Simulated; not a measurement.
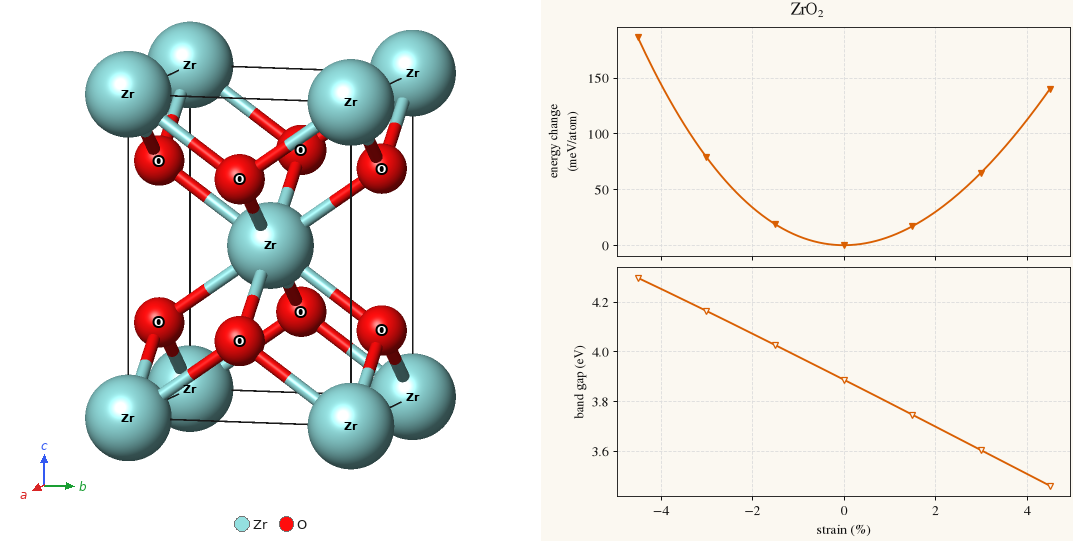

Figure. Energy change and band gap against strain for ZrO₂, space group Fm-3m (No. 225). The cell is drawn beside the plot.

The energy rises on both sides of the starting structure, which is therefore the lowest of these points. The energy change is 186 meV/atom at strain −4.5 % and 139 meV/atom at 4.5 %; the lowest computed point is at strain 0.0 % (0 meV/atom). The band gap stays open and runs from 4.296 eV at strain −4.5 % to 3.461 eV at 4.5 %.

How it was computed, with an electronic-structure code: energy, stress and cell of a relaxed crystal along a series of strains, atoms and what the cell freedom names relaxed within the symmetry; plane waves with PAW datasets, Γ-centred k mesh; energies extrapolated to zero smearing. Level: r2SCAN, no spin polarisation.

- wave cutoff: 500 eV
- k mesh: 6×6×6
- occupations: Gaussian
- smearing width: 0.02 eV
- strain kind: isotropic
- cell freedom: cell held, all vectors scaled

Cell as given: a = 3.599 Å, b = 3.599 Å, c = 5.089 Å, α = 90.00°, β = 90.00°, γ = 90.00°; 6 atoms.

Run times: 7 timed runs behind this (r2SCAN single point; inputs of 6 atoms) took 11 to 18 s of wall time each (median 13 s), on one thread of Arm Neoverse V1. Launch command: `dft run input.yaml --threads 1 --pin off --max-ram 2560MiB --backend cpu --events-out ev --progress --plain --runs-dir out`. The hosts were shared, and the program was a development build.
